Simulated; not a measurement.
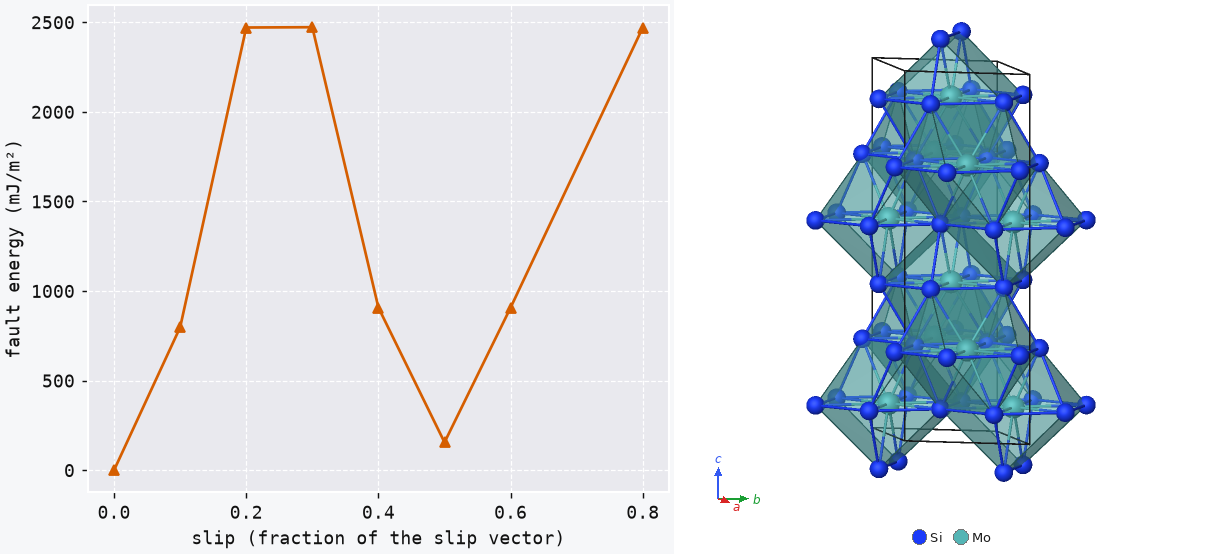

The picture above shows the fault energy against slip for Si₂Mo, space group P6_222 (No. 180). The cell is drawn beside the plot.

Structure:
```yaml
crystal:
  lattice:
    - [-4.57444, 0.00000, 0.00000]
    - [-2.28722, -3.96158, 0.00000]
    - [0.00000, 0.00000, 13.13311]
  atoms:
    - { symbol: Si, position: [0.67166, 0.16417, 0.25002] }
    - { symbol: Si, position: [0.67166, 0.16417, 0.75002] }
    - { symbol: Si, position: [0.83583, 0.83583, 0.91668] }
    - { symbol: Si, position: [0.83583, 0.83583, 0.41668] }
    - { symbol: Si, position: [0.83583, 0.32834, 0.08335] }
    - { symbol: Si, position: [0.83583, 0.32834, 0.58335] }
    - { symbol: Si, position: [0.32834, 0.83583, 0.25002] }
    - { symbol: Si, position: [0.32834, 0.83583, 0.75002] }
    - { symbol: Si, position: [0.16417, 0.16417, 0.91668] }
    - { symbol: Si, position: [0.16417, 0.16417, 0.41668] }
    - { symbol: Si, position: [0.16417, 0.67166, 0.08335] }
    - { symbol: Si, position: [0.16417, 0.67166, 0.58335] }
    - { symbol: Mo, position: [0.50000, 0.00000, 0.08335] }
    - { symbol: Mo, position: [0.50000, 0.00000, 0.58335] }
    - { symbol: Mo, position: [0.50000, 0.50000, 0.91668] }
    - { symbol: Mo, position: [0.50000, 0.50000, 0.41668] }
    - { symbol: Mo, position: [0.00000, 0.50000, 0.25002] }
    - { symbol: Mo, position: [0.00000, 0.50000, 0.75002] }
```

Computed with an electronic-structure code: rigid slide of a crystal across a plane by tilting cell vector c, one fault a cell, unrelaxed, by plane-wave density functional theory with PAW datasets, free energies less that of the undisturbed cell; scalar-relativistic. Level: PBEsol, no spin polarisation.

- wave cutoff: 420 eV
- k mesh: 10×10×3
- occupations: Gaussian
- smearing width: 0.15 eV
- k shift: (0, 0, 0) (mesh steps)
- start: relaxed
- height of the cut: 0 (fraction of cell vector c)
- slip vector: (1, 0) (multiples of cell vectors a and b)

The points at slip 0.6 and 0.8 follow from computed ones by symmetry.

From this curve and the settings, what does the calculation give for the shear traction and gap on the k mesh at the same points?

The shear traction goes from 0.00 GPa at slip 0.0 to −28.07 GPa at 0.8, not monotonically, with a high of 32.99 GPa at 0.1 and a low of −31.08 GPa at 0.4. The gap on the k mesh is closed at 7 of the 8 points and is largest, 0.038 eV, at 0.0.

```json
{"slip (fraction of the slip vector)": "0.0", "shear traction (GPa)": "0.00", "gap on the k mesh (eV)": "0.038"}
{"slip (fraction of the slip vector)": "0.1", "shear traction (GPa)": "32.99", "gap on the k mesh (eV)": "0.000"}
{"slip (fraction of the slip vector)": "0.2", "shear traction (GPa)": "28.07", "gap on the k mesh (eV)": "0.000"}
{"slip (fraction of the slip vector)": "0.3", "shear traction (GPa)": "-26.60", "gap on the k mesh (eV)": "0.000"}
{"slip (fraction of the slip vector)": "0.4", "shear traction (GPa)": "-31.08", "gap on the k mesh (eV)": "0.000"}
{"slip (fraction of the slip vector)": "0.5", "shear traction (GPa)": "0.00", "gap on the k mesh (eV)": "0.000"}
{"slip (fraction of the slip vector)": "0.6", "shear traction (GPa)": "31.08", "gap on the k mesh (eV)": "0.000"}
{"slip (fraction of the slip vector)": "0.8", "shear traction (GPa)": "-28.07", "gap on the k mesh (eV)": "0.000"}
```

Caveats: odd k mesh can miss points on the zone edge.

Timing: 6 of the runs behind this (PBEsol single point; inputs of 18 atoms) took 39 s to 2.5 min of wall time each (median 2.5 min), on 2 threads of Arm Neoverse V1. Launch command: `dft run input.yaml --threads 2 --pin off --max-ram 5120MiB --backend cpu --events-out ev --progress --plain --runs-dir out`. The hosts were shared with other jobs. The program was a development build.
